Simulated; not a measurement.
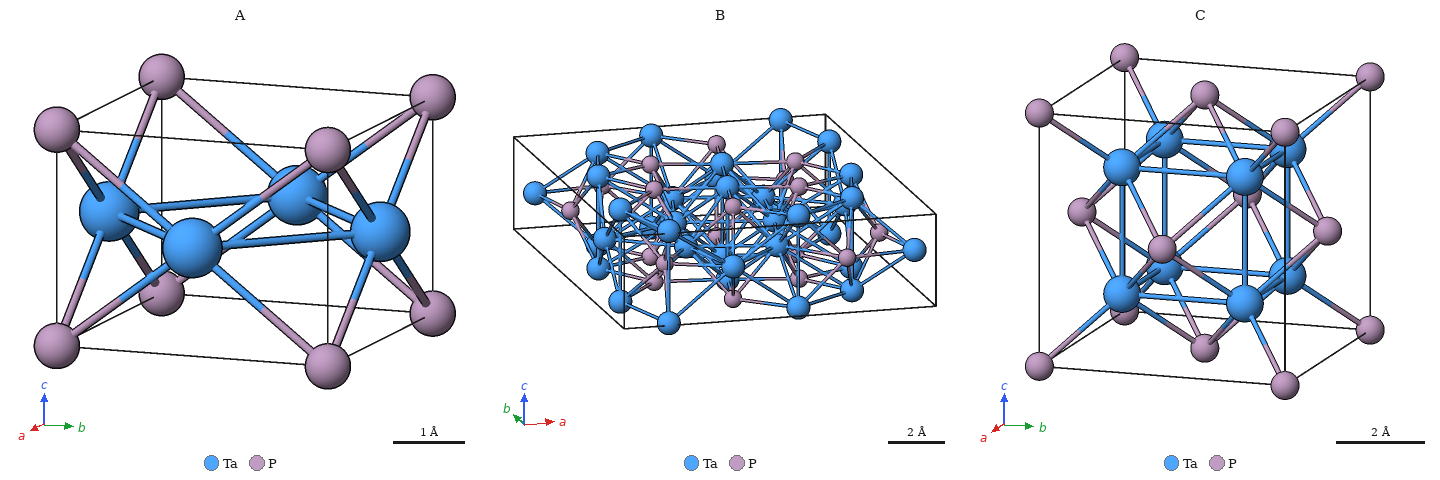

Three structures of Ta2P, each relaxed to rest (conventional cells in solid outline, small ones repeated, each panel with its own scale). Method: DFT PBE, scalar-relativistic, plane waves, PAW, without spin polarisation.

> What are the structures shown?

A: 3 atoms a cell on a primitive tetragonal lattice, P4/mmm; B: 36 atoms a cell on a primitive orthorhombic lattice, Pnnm; C: antifluorite, Fm-3m.

> Rank them by energy, lowest first.

B, then C (+657 meV/atom) and A (+745 meV/atom), energies at zero smearing.

> Collect the results in a table.

| panel | structure | E − E(lowest) (meV/atom) | volume (Å³/atom) | gap (eV) |
| --- | --- | --- | --- | --- |
| B | Pnnm | 0 | 16.0 | metal |
| C | Fm-3m | 657 | 17.5 | metal |
| A | P4/mmm | 745 | 17.8 | metal |

Some of these may be structure types tried for this composition rather than known phases, and the most stable form need not be among them. Gaps are taken on the k-mesh or band path of each run.

Time and hardware: 3 timed runs behind this (PBE cell relaxation; inputs of 3 to 36 atoms) took 14 s to 45 min of wall time each, on 1 to 4 threads of Arm Neoverse N1 or Arm Neoverse V1. The hosts were shared, so the times are rough. The program was a development build.
